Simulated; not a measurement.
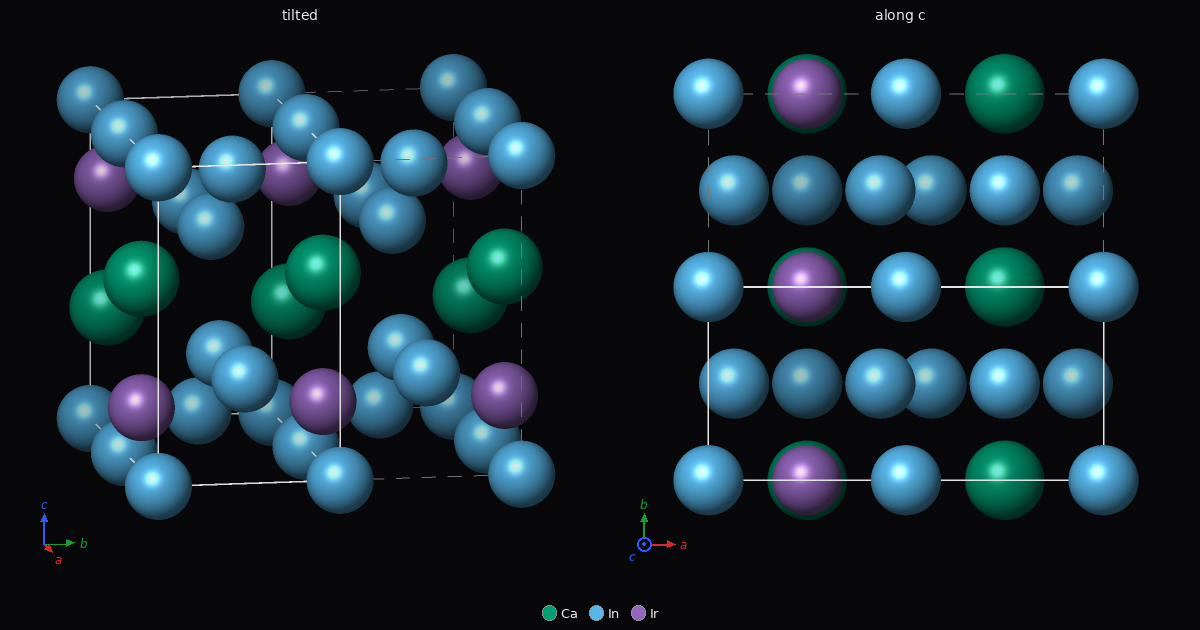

This spheres-only model is shown slightly off an axis and along the c axis. One conventional unit cell is drawn solid; the view covers 1×2×1 cells.

What can be read from this drawing?

The structure is one of CaIn$_{4}$Ir. It is primitive orthorhombic, space group Pmma (No. 51). Cell content 2 Ca, 8 In, 2 Ir; Z = 2.

Its origin is a structure listed in the Materials Project. Earlier steps of the study, as a rule a relaxation of our own, may have changed the cell and positions, so they can lie some per cent off the listed ones. The program was used for an electronic-structure calculation on it.

Timing: the PBE single point behind this (12 atoms in its input) needed 24 s of wall time on one thread of Arm Neoverse V2, with a peak memory of 0.7 GiB. The host was shared with other jobs. The program was a development build.
